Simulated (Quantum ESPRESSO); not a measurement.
Single-point calculation of Ni3Si (part 3 of 3)

Ni3Si (4 atoms in the cell); Kohn-Sham DFT of a periodic cell, LDA, GBRV 1.5 LDA, spin-polarised (Quantum ESPRESSO 7.5); cutoff 612.26 eV, 8×8×8 k-mesh, fermi-dirac of 0.05 eV, collinear spins. The structure derives from an entry of the Crystallography Open Database. The volume is scaled by 1.02.

Geometry of the input (Å; fractional positions):
```
3.5655  0.0000  0.0000
0.0000  3.5655  0.0000
0.0000  0.0000  3.5655
Ni 0.5000  0.5000  0.0000
Ni 0.5000  0.0000  0.5000
Ni 0.0000  0.5000  0.5000
Si 0.0000  0.0000  0.0000
```

The program's output, continued:
```
   -86.4526 -86.4263 -86.4254 -47.3513 -47.3471 -47.3423 -47.3108 -47.3073
   -47.3020 -47.1686 -47.1590 -47.1530   4.6319  11.2433  11.7128  12.0539
    12.4334  12.4883  12.6443  13.8202  13.9068  14.3845  14.4297  15.0577
    15.0766  15.1493  15.3279  15.4132  15.7631  16.1873  16.5900  20.8877
    22.3637  22.6673  23.8049  25.2085  26.2482  26.9233  27.3592  29.4480
    30.4996  31.4004

          k = 0.0000 0.1250 0.2500 (  1553 PWs)   bands (ev):

   -86.4499 -86.4288 -86.4256 -47.3490 -47.3409 -47.3338 -47.3152 -47.3094
   -47.2980 -47.1815 -47.1631 -47.1521   5.1350  10.5634  11.6785  12.1700
    12.3660  12.5894  12.7976  13.5751  13.8018  14.0126  14.3771  14.8496
    14.8846  15.1035  15.2389  15.2723  15.7160  16.6966  17.4644  21.0858
    21.9717  22.6125  23.9406  24.1658  26.1794  26.7510  27.5621  28.6853
    30.8275  32.7008

          k = 0.0000 0.1250 0.3750 (  1562 PWs)   bands (ev):

   -86.4462 -86.4324 -86.4256 -47.3439 -47.3331 -47.3285 -47.3176 -47.3130
   -47.2945 -47.1931 -47.1673 -47.1534   5.8769   9.2895  11.9283  12.2258
    12.2927  12.9209  12.9439  13.5862  13.6788  14.0255  14.1514  14.5298
    14.6994  14.8822  15.0376  15.2388  15.7079  17.5444  18.5991  20.4216
    21.0753  22.2557  22.7674  24.2063  27.1920  27.3264  28.1592  29.0184
    30.8356  32.0867

          k = 0.0000 0.1250-0.5000 (  1558 PWs)   bands (ev):

   -86.4439 -86.4347 -86.4256 -47.3405 -47.3290 -47.3285 -47.3170 -47.3158
   -47.2929 -47.1980 -47.1691 -47.1543   6.3919   8.5556  12.0124  12.2576
    12.2716  12.9600  13.2140  13.5828  13.7749  13.8942  14.1322  14.3470
    14.6295  14.7647  14.8786  15.2487  15.7073  18.1712  19.4252  19.5707
    21.0455  21.2334  22.8556  23.9720  26.8604  27.6509  29.4343  30.7897
    30.8010  30.9525

          k = 0.0000 0.2500 0.2500 (  1566 PWs)   bands (ev):

   -86.4474 -86.4298 -86.4270 -47.3541 -47.3351 -47.3266 -47.3199 -47.3108
   -47.2875 -47.1983 -47.1675 -47.1445   5.6168  10.7616  10.9582  12.2083
    12.2802  12.7051  13.0331  13.3119  13.7484  13.9220  14.5720  14.6591
    14.7928  14.9786  15.0494  15.3228  15.5168  16.4002  18.2137  20.1207
    21.2999  24.2358  24.4729  24.5307  25.0021  26.7399  26.9289  30.6402
    30.6608  31.1184

          k = 0.0000 0.2500 0.3750 (  1564 PWs)   bands (ev):

   -86.4440 -86.4326 -86.4276 -47.3570 -47.3279 -47.3243 -47.3192 -47.3133
   -47.2790 -47.2122 -47.1721 -47.1407   6.3177   9.6783  11.1760  12.2105
    12.3749  12.9680  13.0799  13.4360  13.5309  14.1069  14.2616  14.4950
    14.6857  14.8158  15.0254  15.1809  15.4099  16.6852  18.6056  19.2109
    21.3674  22.8730  24.8062  24.9811  25.3349  27.5449  28.3933  29.6039
    29.6293  31.0613

          k = 0.0000 0.2500-0.5000 (  1556 PWs)   bands (ev):

   -86.4417 -86.4347 -86.4277 -47.3578 -47.3248 -47.3235 -47.3171 -47.3157
   -47.2757 -47.2177 -47.1741 -47.1397   6.7883   9.0143  11.3054  12.1820
    12.4464  13.0375  13.2907  13.3265  13.7980  13.8642  14.2410  14.2632
    14.7103  14.7402  15.0537  15.0566  15.3808  17.0938  17.7949  19.9127
    21.3886  21.9467  24.6414  25.1188  25.7022  28.2618  28.8676  29.0760
    29.6721  31.3942

          k = 0.0000 0.3750 0.3750 (  1560 PWs)   bands (ev):

   -86.4408 -86.4333 -86.4300 -47.3665 -47.3218 -47.3199 -47.3191 -47.3142
   -47.2680 -47.2273 -47.1773 -47.1327   6.9421  10.1062  10.2599  12.1376
    12.4921  13.0628  13.1394  13.3926  13.5432  14.1369  14.2574  14.4896
    14.6619  14.7265  14.7516  15.1184  15.1593  16.4374  17.3059  20.0550
    21.6043  23.5824  23.7527  25.3854  25.8384  28.1511  28.1859  28.2236
    29.8174  33.2627

          k = 0.0000 0.3750-0.5000 (  1570 PWs)   bands (ev):

   -86.4385 -86.4347 -86.4309 -47.3699 -47.3197 -47.3181 -47.3171 -47.3157
   -47.2640 -47.2334 -47.1796 -47.1300   7.3382   9.6323  10.4489  12.1085
    12.4787  13.1276  13.2208  13.2948  13.8315  13.8526  14.3461  14.3489
    14.5943  14.7155  14.7682  15.0114  15.0616  16.5641  16.7209  20.6327
    21.7153  22.8243  24.1034  25.2960  26.1846  27.5061  27.5814  28.7674
    32.0310  32.1338

          k = 0.0000-0.5000-0.5000 (  1596 PWs)   bands (ev):

   -86.4347 -86.4347 -86.4347 -47.3742 -47.3171 -47.3171 -47.3157 -47.3157
   -47.2599 -47.2396 -47.1820 -47.1267   7.6722   9.9885   9.9885  12.0787
    12.3373  13.1697  13.2806  13.2806  13.8515  13.8515  14.3887  14.4826
    14.4845  14.4845  14.7873  14.8838  14.9251  16.4376  16.4376  21.1333
    21.8770  23.3118  23.3118  25.9491  25.9491  26.5451  26.8908  30.1986
    32.8985  32.8985

          k = 0.1250 0.1250 0.1250 (  1554 PWs)   bands (ev):

   -86.4517 -86.4263 -86.4263 -47.3536 -47.3413 -47.3413 -47.3101 -47.3101
   -47.2991 -47.1779 -47.1544 -47.1544   4.8035  11.2754  11.8198  11.8198
    12.2805  12.6472  12.6472  13.5586  14.0752  14.0752  14.6825  14.6825
    15.1450  15.1450  15.2959  15.4083  15.7561  16.4186  16.4186  21.6420
    22.7200  22.7200  23.4312  24.6075  24.6075  27.8225  27.8225  30.2069
    30.2425  31.8716

          k = 0.1250 0.1250 0.2500 (  1554 PWs)   bands (ev):

   -86.4491 -86.4289 -86.4263 -47.3524 -47.3386 -47.3348 -47.3141 -47.3070
   -47.2948 -47.1926 -47.1577 -47.1513   5.2993  10.6575  11.6559  12.0655
    12.2182  12.7006  12.8295  13.4504  13.8348  13.9455  14.4486  14.7298
    14.8725  15.1160  15.1373  15.3089  15.7034  16.7913  16.9987  21.8185
    22.1464  22.5863  22.9840  24.5045  24.9850  27.3975  28.4973  29.6348
    29.9988  32.6061

          k = 0.1250 0.1250 0.3750 (  1553 PWs)   bands (ev):

   -86.4455 -86.4325 -86.4263 -47.3475 -47.3357 -47.3338 -47.3173 -47.3014
   -47.2914 -47.2054 -47.1612 -47.1512   6.0269   9.4256  11.7844  12.2109
    12.2791  12.9543  12.9672  13.5274  13.6690  13.8485  14.3251  14.5507
    14.6274  14.9138  15.0769  15.1583  15.6512  17.6427  17.7197  20.2828
    21.1238  22.3283  23.1153  25.3217  25.7190  27.9370  28.4152  29.3160
    30.2289  32.3050

          k = 0.1250 0.1250-0.5000 (  1548 PWs)   bands (ev):

   -86.4432 -86.4347 -86.4263 -47.3433 -47.3358 -47.3344 -47.3187 -47.2984
   -47.2901 -47.2105 -47.1627 -47.1516   6.5258   8.7168  11.8143  12.2275
    12.3503  12.9965  13.2878  13.4721  13.6740  13.7677  14.3109  14.3684
    14.6499  14.7283  14.9562  15.1717  15.6336  18.1563  18.4034  19.2964
    20.4184  22.4248  23.2183  25.1134  26.1692  27.5144  28.7050  30.3365
    31.2972  32.3153

          k = 0.1250 0.2500 0.2500 (  1560 PWs)   bands (ev):

   -86.4467 -86.4298 -86.4277 -47.3559 -47.3402 -47.3344 -47.3101 -47.3032
   -47.2867 -47.2103 -47.1588 -47.1453   5.7716  10.7634  11.0898  12.0324
    12.2876  12.7782  13.0091  13.3198  13.7283  13.8438  14.5695  14.6011
    14.8146  14.8887  14.9986  15.3823  15.6242  16.4362  17.3844  20.3066
    22.5197  22.8585  23.3107  24.8087  24.8645  28.0230  28.4149  29.2249
    31.0993  32.2693

          k = 0.1250 0.2500 0.3750 (  1564 PWs)   bands (ev):

   -86.4434 -86.4326 -86.4282 -47.3575 -47.3408 -47.3356 -47.3079 -47.2977
   -47.2788 -47.2247 -47.1621 -47.1410   6.4532   9.7947  11.1778  12.1302
    12.4547  12.9293  13.1136  13.3932  13.5622  13.8198  14.4469  14.5846
    14.6426  14.7360  14.9771  15.1912  15.5185  16.6934  17.9031  18.9291
    21.4389  22.9833  23.7870  25.2130  26.1821  27.3982  28.7694  29.5105
    30.6285  32.4274

          k = 0.1250 0.2500-0.5000 (  1558 PWs)   bands (ev):

   -86.4412 -86.4347 -86.4282 -47.3579 -47.3389 -47.3380 -47.3075 -47.2950
   -47.2756 -47.2304 -47.1636 -47.1398   6.9027   9.1700  11.2544  12.1772
    12.5187  13.0903  13.1841  13.3464  13.6622  13.6974  14.3735  14.4677
    14.6409  14.7192  14.9683  15.0540  15.4725  17.0739  17.7722  18.6779
    20.7685  23.1227  24.2501  25.4127  25.9063  26.9813  29.7332  29.7525
    31.6193  31.6319

          k = 0.1250 0.3750 0.3750 (  1569 PWs)   bands (ev):

   -86.4404 -86.4333 -86.4304 -47.3665 -47.3407 -47.3368 -47.3000 -47.2965
   -47.2680 -47.2403 -47.1656 -47.1329   7.0478  10.1585  10.4116  12.1053
    12.5131  12.9846  13.2679  13.2744  13.5918  13.8413  14.4281  14.5147
    14.5906  14.7373  14.8233  15.1206  15.3173  16.3646  17.2026  18.8859
    22.0751  22.4168  23.4020  25.6378  27.0920  27.1140  28.7707  29.9729
    30.9670  33.4619

          k = 0.1250 0.3750-0.5000 (  1568 PWs)   bands (ev):

   -86.4382 -86.4347 -86.4312 -47.3699 -47.3389 -47.3383 -47.2983 -47.2947
   -47.2640 -47.2464 -47.1672 -47.1301   7.4131   9.7845  10.5352  12.1253
    12.4249  13.1026  13.2531  13.2856  13.7559  13.7636  14.3350  14.4573
    14.6291  14.7273  14.7621  14.9974  15.2365  16.4829  16.6430  19.2020
    21.5635  22.7582  23.6093  24.9290  27.1149  27.4423  29.3015  30.1902
    32.2084  32.3190

          k = 0.1250-0.5000-0.5000 (  1556 PWs)   bands (ev):

   -86.4347 -86.4347 -86.4347 -47.3742 -47.3383 -47.3383 -47.2946 -47.2946
   -47.2599 -47.2527 -47.1690 -47.1267   7.7101  10.1453  10.1453  12.1026
    12.2046  13.2055  13.2055  13.3914  13.8105  13.8105  14.2256  14.5713
    14.5713  14.5807  14.7693  14.8716  15.0983  16.3360  16.3360  19.5410
    22.0991  22.0991  23.8327  24.1734  27.5482  27.5482  29.4768  30.4019
    32.9581  32.9581

          k = 0.2500 0.2500 0.2500 (  1571 PWs)   bands (ev):

   -86.4446 -86.4298 -86.4298 -47.3591 -47.3448 -47.3448 -47.2950 -47.2950
   -47.2828 -47.2298 -47.1472 -47.1472   6.2125  10.6688  11.4501  11.4501
    12.4673  12.9458  12.9458  13.3347  13.6729  13.6729  14.5827  14.5827
    14.6054  14.8937  14.8937  15.5053  15.6886  16.5465  16.5465  20.1778
    21.5232  21.5232  25.1489  25.1539  25.1539  26.8122  30.2273  30.2273
    32.6053  32.8390

          k = 0.2500 0.2500 0.3750 (  1553 PWs)   bands (ev):

   -86.4417 -86.4327 -86.4298 -47.3602 -47.3521 -47.3479 -47.2923 -47.2832
   -47.2765 -47.2454 -47.1494 -47.1401   6.8308  10.0858  11.1136  11.9137
    12.6488  12.8534  13.0945  13.3974  13.5949  13.6346  14.4079  14.5289
    14.6531  14.7796  14.9094  15.2799  15.6124  16.6749  16.6989  18.8402
    20.2998  22.0241  25.2709  25.4993  25.5844  27.6119  30.2815  31.3341
    31.8561  33.0426

          k = 0.2500 0.2500-0.5000 (  1548 PWs)   bands (ev):

   -86.4397 -86.4347 -86.4297 -47.3598 -47.3546 -47.3495 -47.2918 -47.2787
   -47.2737 -47.2514 -47.1503 -47.1378   7.2144   9.6091  11.0710  12.1788
    12.6859  12.7759  13.2997  13.3130  13.5472  13.6806  14.3390  14.4707
    14.7667  14.8179  14.8312  15.0398  15.5484  16.7298  17.2778  17.8652
    19.8677  22.5272  24.4972  25.6791  25.7987  28.3508  31.0272  31.1791
    32.6861  33.4103

          k = 0.2500 0.3750 0.3750 (  1561 PWs)   bands (ev):

   -86.4393 -86.4332 -86.4316 -47.3667 -47.3563 -47.3536 -47.2818 -47.2795
   -47.2678 -47.2617 -47.1473 -47.1335   7.3280  10.3056  10.8437  11.9089
    12.5738  12.9025  13.0228  13.5499  13.6484  13.6821  14.1869  14.5773
    14.5955  14.8085  14.8893  15.2583  15.5417  16.1383  16.5557  18.1655
    20.5080  20.8656  23.6853  25.9699  27.9971  28.4616  30.9194  31.6240
    33.2690  34.1153

          k = 0.2500 0.3750-0.5000 (  1562 PWs)   bands (ev):

   -86.4374 -86.4347 -86.4320 -47.3699 -47.3569 -47.3553 -47.2805 -47.2764
   -47.2679 -47.2639 -47.1476 -47.1303   7.6038  10.2147  10.7706  12.1796
    12.2852  12.8919  13.0780  13.6411  13.6955  13.7410  14.0986  14.5540
    14.6731  14.7749  14.9469  14.9825  15.4779  16.1992  16.3520  17.9348
    20.1675  21.2006  22.8570  26.1872  28.4581  29.4994  31.0993  32.7922
    32.8525  33.0085

          k = 0.2500-0.5000-0.5000 (  1568 PWs)   bands (ev):

   -86.4347 -86.4347 -86.4347 -47.3741 -47.3570 -47.3570 -47.2763 -47.2763
   -47.2741 -47.2598 -47.1478 -47.1267   7.8040  10.5934  10.5934  11.9832
    12.1747  12.9963  12.9963  13.7694  13.7694  13.8672  13.9833  14.6802
    14.6802  14.7263  14.8236  14.8436  15.3646  16.0405  16.0405  18.0677
    20.6616  20.6616  21.9727  26.4114  30.0186  30.0186  30.9518  32.2652
    33.2686  33.2686

          k = 0.3750 0.3750 0.3750 (  1559 PWs)   bands (ev):

   -86.4376 -86.4332 -86.4332 -47.3681 -47.3649 -47.3649 -47.2780 -47.2692
   -47.2692 -47.2665 -47.1341 -47.1341   7.6556  10.5437  11.4742  11.4742
    12.6821  12.6821  12.8261  13.6988  13.6988  13.9412  13.9872  14.5606
    14.5606  14.8263  14.8263  15.4186  15.6468  15.8796  15.8796  17.7124
    19.9312  19.9312  22.0572  28.5551  28.5551  29.4111  33.0907  33.0907
    33.8008  34.9696

          k = 0.3750 0.3750-0.5000 (  1546 PWs)   bands (ev):

   -86.4361 -86.4347 -86.4332 -47.3704 -47.3689 -47.3659 -47.2840 -47.2684
   -47.2648 -47.2633 -47.1344 -47.1295   7.8106  10.8194  11.0755  12.0559
    12.2522  12.7257  12.8154  13.7272  13.7290  13.9033  14.1373  14.5635
    14.5789  14.7569  14.8281  15.2324  15.6044  15.8448  15.8770  17.3154
    19.6415  20.1751  21.1995  28.7954  29.2308  31.1468  32.3194  33.9869
    33.9888  34.6851

          k = 0.3750-0.5000-0.5000 (  1568 PWs)   bands (ev):

   -86.4347 -86.4347 -86.4347 -47.3740 -47.3696 -47.3696 -47.2899 -47.2641
   -47.2641 -47.2598 -47.1322 -47.1266   7.9016  11.2474  11.2474  11.8181
    12.2766  12.6714  12.6714  13.7558  13.7558  13.8118  14.3159  14.6053
    14.6053  14.6840  14.7297  15.2363  15.5604  15.7277  15.7277  17.1346
    19.8333  19.8333  20.2920  29.2084  31.6188  31.6188  31.6291  33.7150
    34.5732  34.5732

          k =-0.5000-0.5000-0.5000 (  1568 PWs)   bands (ev):

   -86.4347 -86.4347 -86.4347 -47.3740 -47.3740 -47.3740 -47.2956 -47.2598
   -47.2598 -47.2598 -47.1266 -47.1266   7.9432  11.7585  11.7585  11.7585
    12.3318  12.3318  12.3318  13.7510  13.7510  13.7510  14.4807  14.4807
    14.4807  14.6667  14.6667  15.5049  15.6312  15.6312  15.6312  16.8231
    19.5854  19.5854  19.5854  31.9325  31.9325  31.9325  31.9723  31.9723
    36.4317  36.4317

     the Fermi energy is    15.8304 ev

!    total energy              =   -1039.35955544 Ry
     estimated scf accuracy    <          2.7E-11 Ry
     smearing contrib. (-TS)   =      -0.00135204 Ry
     internal energy E=F+TS    =   -1039.35820340 Ry

     The total energy is F=E-TS. E is the sum of the following terms:
     one-electron contribution =    -685.00169501 Ry
     hartree contribution      =     376.72223121 Ry
     xc contribution           =    -109.60595555 Ry
     ewald contribution        =    -621.47278405 Ry

     total magnetization       =    -0.00 Bohr mag/cell
     absolute magnetization    =     0.00 Bohr mag/cell

     convergence has been achieved in  19 iterations

     Forces acting on atoms (cartesian axes, Ry/au):

     atom    1 type  1   force =     0.00000000    0.00000000    0.00000000
     atom    2 type  1   force =     0.00000000    0.00000000    0.00000000
     atom    3 type  1   force =     0.00000000    0.00000000    0.00000000
     atom    4 type  2   force =     0.00000000    0.00000000    0.00000000

     Total force =     0.000000     Total SCF correction =     0.000000

     Computing stress (Cartesian axis) and pressure

          total   stress  (Ry/bohr**3)                   (kbar)     P=     -230.80
  -0.00156896   0.00000000   0.00000000         -230.80        0.00        0.00
   0.00000000  -0.00156896   0.00000000            0.00     -230.80        0.00
   0.00000000   0.00000000  -0.00156896            0.00        0.00     -230.80

=------------------------------------------------------------------------------=
   JOB DONE.
=------------------------------------------------------------------------------=
```

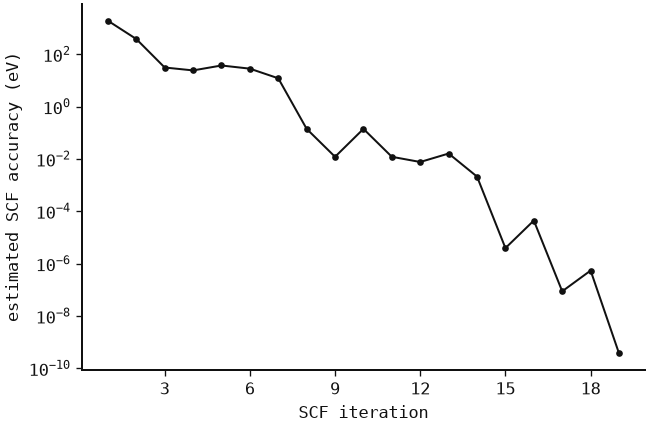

**Figure 1.** Convergence of the self-consistent field: estimated SCF accuracy against the iteration. The field takes 19 iterations in all.

Summary:

- outcome: converged
- space group (tolerance 0.01 Å): Pm-3m (221)
- electrons treated: 58
- free energy: −14141.2072 eV
- Fermi energy: 15.830 eV
- gap on the k-point mesh: none (metallic)
- net moment of the cell: 0.00 μB
- integrated absolute moment: 0.00 μB
- pressure: −23.08 GPa
- largest force (length of the vector): under 0.001 eV/Å
- wall time: 80 s (CPU time 2.7 min)
- peak memory: 0.3 GiB

Notes:

The cell is under a tension of 23 GPa at this level, so it is not at its volume of zero pressure.

Hardware: 2 MPI ranks of Arm Neoverse V1. The host was shared with other jobs.
